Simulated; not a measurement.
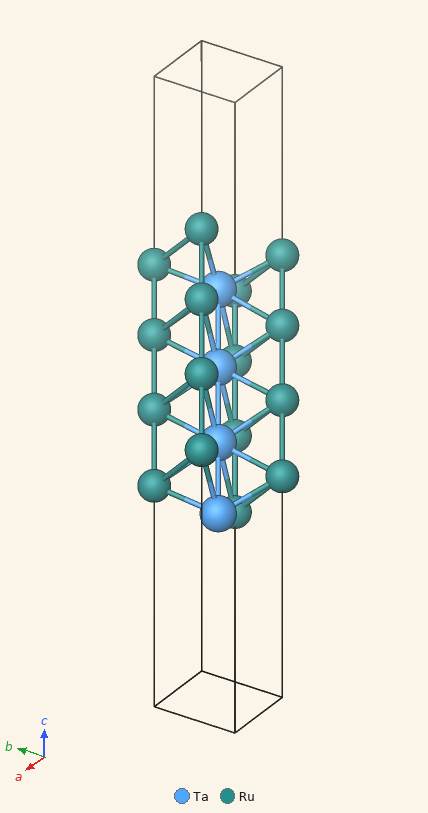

Shown here is a ball-and-stick view of the crystal, taken from a general direction. The edges of the simulation cell are marked. Cell: a = 3.056 Å, b = 3.423 Å, c = 25.697 Å, α = 90.00°, β = 90.00°, γ = 90.00°.

The stoichiometry is TaRu. There are 8 atoms in the cell: 4 Ta, 4 Ru. The coordination, counted out to bonding distance, is Ta 7 to 12 (mean 10.5) and Ru 7 to 12 (mean 10.5). Some metal-metal contacts may not be counted.

Starting structure: a structure based on an entry of the Crystallography Open Database, from which, or from its relaxed cell, a slab was cut. Earlier steps of the study may have refined or changed the cell and positions. It was run through an electronic-structure code as a DFT input.

Cost: the PBE single point behind this (8 atoms in its input) took 3.7 min of wall time on 2 threads of Arm Neoverse N1, with a peak memory of 1.1 GiB. The host was shared, so the time is rough. The program was a development build.
